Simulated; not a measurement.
Here is a crystal structure:

```
In Cu Sn S
1.0
     7.49520    0.00000    0.00000
     0.00000    7.49659    0.00000
     0.00000    0.00000   10.56097
In Cu Sn S
4 4 4 16
Direct
  0.50000 0.00000 0.50000
  0.00000 0.00000 0.00000
  0.00000 0.50000 0.00000
  0.50000 0.50000 0.50000
  0.50000 0.75000 0.87840
  0.00000 0.75000 0.62160
  0.00000 0.25000 0.37840
  0.50000 0.25000 0.12160
  0.75000 0.25000 0.75000
  0.25000 0.25000 0.75000
  0.25000 0.75000 0.25000
  0.75000 0.75000 0.25000
  0.00000 0.00460 0.74841
  0.00000 0.49540 0.74841
  0.24606 0.25000 0.99397
  0.75394 0.25000 0.99397
  0.50000 0.49540 0.75159
  0.50000 0.00460 0.75159
  0.25394 0.25000 0.50603
  0.74606 0.25000 0.50603
  0.50000 0.50460 0.24841
  0.50000 0.99540 0.24841
  0.74606 0.75000 0.49397
  0.25394 0.75000 0.49397
  0.00000 0.99540 0.25159
  0.00000 0.50460 0.25159
  0.75394 0.75000 0.00603
  0.24606 0.75000 0.00603
```

**Describe what this structure looks like.**

The material is InCuSnS4. It takes space group Imma (No. 74) on a body-centred orthorhombic lattice. Atoms per cell: 28 (4 In, 4 Cu, 4 Sn, 16 S). Each In atom has six S in an octahedral arrangement at 2.63 to 2.66 Å around it. Cu bonds to four S in a tetrahedral arrangement at 2.33 Å. The Sn atoms are each bonded to six S in an octahedral arrangement at 2.58 to 2.63 Å. S takes two kinds of site: 8h with two Sn, one In and one Cu (2.63 Å to Sn, 2.66 Å to In, 2.33 Å to Cu); 8i with two In, one Sn and one Cu (2.63 Å to In, 2.58 Å to Sn, 2.33 Å to Cu). The bonds build a three-dimensional framework.

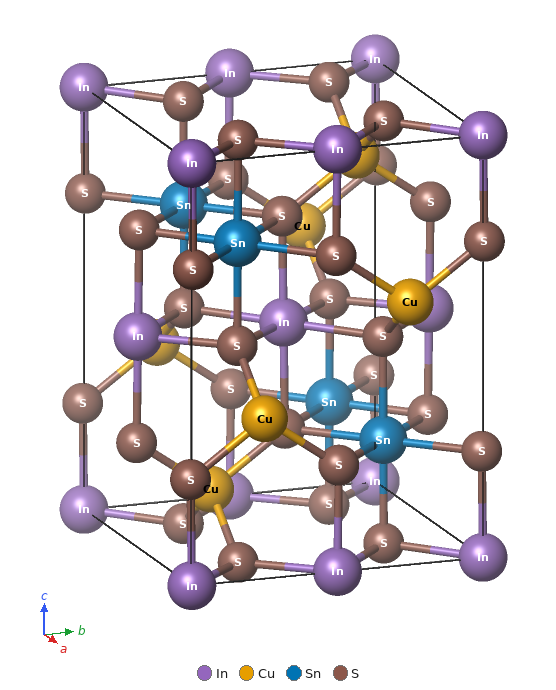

A ball-and-stick rendering, viewed slightly off an axis. The parallelepiped is the conventional unit cell. Colours: indium purple, copper orange, tin blue, sulfur brown.

Provenance: a structure listed in the Materials Project. Earlier steps of the study may have refined or changed the cell and positions. A calculation with the program used it as input.
